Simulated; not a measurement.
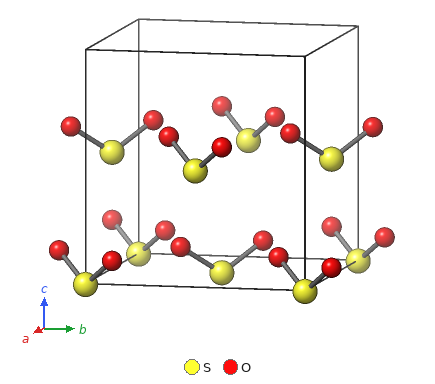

The image is a ball-and-stick drawing of a crystal, viewed slightly off an axis. The edges of the conventional unit cell are marked. Finite groups of bonded atoms are drawn whole.

Cell parameters: a = 6.08 Å, b = 5.89 Å, c = 6.17 Å, α = 90.00°, β = 90.00°, γ = 90.00°.

What is the formula unit?

SO₂. The cell holds 4 S, 8 O, counting shared atoms by their share.

What are the crystal system and the lattice centring?

Base-centred orthorhombic.

Space group?

Aea2 (No. 41), with S on 4a and O on 8b.

Give the coordination environment of S.

Two O in a bent arrangement at about 1.5 Å.

What lies around O?

One S at about 1.5 Å.

What extended units do the bonds make?

The bonds build separate SO2 groups.

It derives from a measured structure from the Crystallography Open Database. The structure drawn was relaxed with DFT, PBE-D4, plane waves, PAW.
